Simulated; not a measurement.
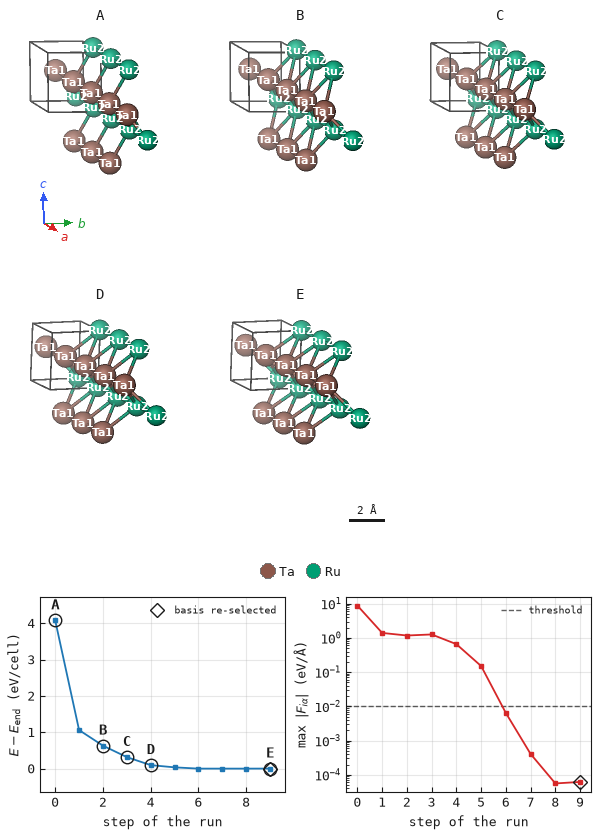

Frames of a relaxation of solid TaRu (set up in P1), marked on the history of the run. A ball-and-stick model of the cell of the calculation, repeated 3 × 1 × 1 with one cell outlined, seen slightly off an axis.

Case: all atoms moved at random, sigma 0.4 Å for each component, cell strained at random, sigma 0.1; relaxed back.

Level of theory: DFT r2SCAN, scalar-relativistic, plane waves, PAW. (plane-wave cutoff 500 eV; k-point mesh 12 × 12 × 10; occupations gaussian; smearing width 0.15 eV; no spin polarisation; cell and atoms relaxed; force threshold 0.01 eV/Å; at most 80 steps)

### What happens along the run?

The largest moves relative to the cell, 0.49 Å, are those of Ta1 and Ru2. Ta1 goes along [−1 −2 1]. By element the largest moves are Ta 0.49 Å, Ru 0.49 Å. The volume changes by −10.4 %, with a 2.992 → 3.045 Å (+1.8 %), b 3.379 → 3.045 Å (−9.9 %), c 3.500 → 3.392 Å (−3.1 %), α 95.0° → 90.0°, β 92.2° → 90.0°, γ 94.1° → 90.0°. Among the contacts that change: Ta1–Ru2 3.946 → 2.741 Å, Ta1–Ru2 (another image) 3.704 → 2.741 Å, Ta1–Ru2 (another image) 1.924 → 2.741 Å, Ta1–Ru2 (another image) 3.185 → 2.741 Å. New bonds form: Ta1–Ru2 (3.70 → 2.74 Å), Ta1–Ru2 (3.95 → 2.74 Å). Bond angles that change, for instance: Ru2–Ta1–Ru2 103.8° → 76.5°, Ta1–Ru2–Ta1 103.8° → 76.5°, Ta1–Ru2–Ta1 129.8° → 112.5°. The space group (tolerance 0.01 Å) goes from P1 (No. 1) to P4/mmm (No. 123). After 8 accepted moves (9 points after the start) the energy has fallen by 4.075 eV per cell of the calculation. Largest force component: 8.8 eV/Å at the start, under 0.0001 eV/Å at the end. Pressure: 52.74 GPa at the start and −0.03 GPa at the end. At 1 point the geometry stayed and the basis and grid were re-selected for the new cell (energy shift of 1.3 meV per cell of the calculation at most each time). The run took 8.1 min on 1 thread of AMD EPYC 9R45 96-Core Processor (Zen 5) (shared host), peak memory 1.1 GiB. From step 0 to 2: Ta and Ru atoms move most (0.27 Å), volume −4.3 %, energy −3.445 eV per cell of the calculation. From step 2 to 3: Ta and Ru atoms move most (0.08 Å), volume −5.8 %, energy −0.315 eV per cell of the calculation. From step 3 to 4: Ta and Ru atoms move most (0.11 Å), volume −5.0 %, energy −0.221 eV per cell of the calculation. From step 4 to 9: Ta and Ru atoms move most (0.05 Å), volume +4.5 %, energy −94.4 meV per cell of the calculation.
